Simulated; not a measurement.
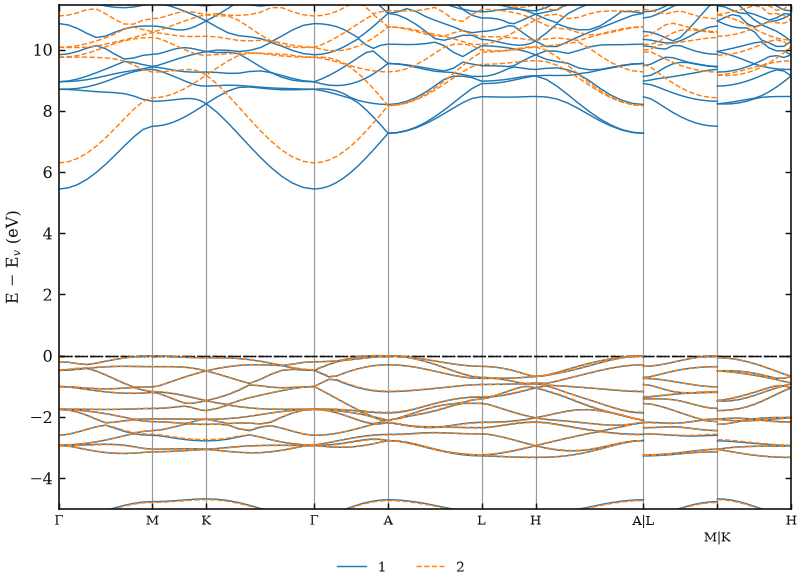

Band structures of SiO2, space group P6_422, 9 atoms in the cell (a = 5.061 Å, c = 5.541 Å (hexagonal axes)), by two methods on the same cell. Each is counted from its own valence-band top.

Which curve is which? The methods: r2SCAN, LDA.

Answer. 1 is LDA; 2 is r2SCAN. LDA gives a gap of 5.44 eV along the path and r2SCAN gives a gap of 6.30 eV along the path.

Settings. LDA: built-in PAW, no spin polarisation, no spin-orbit coupling, 6×6×5 k mesh, 420 eV cutoff, Fermi-Dirac smearing of 0.05 eV. r2SCAN: built-in PAW, no spin polarisation, no spin-orbit coupling, 6×6×5 k mesh, 500 eV cutoff, Fermi-Dirac smearing of 0.05 eV.

Bands are joined in order of energy. The PAW data sets were made with another functional. LDA, GGA and most meta-GGA functionals understate gaps. The usual form of SiO2 is α-quartz.

Wall times with 9 atoms in the input: LDA band structure, 14 s; r2SCAN band structure, 14 s. They ran on 4 threads of Arm Neoverse V2. The times give a sense of scale, and aren't a controlled comparison. The hosts were shared, so the times are rough. The program was a development build.
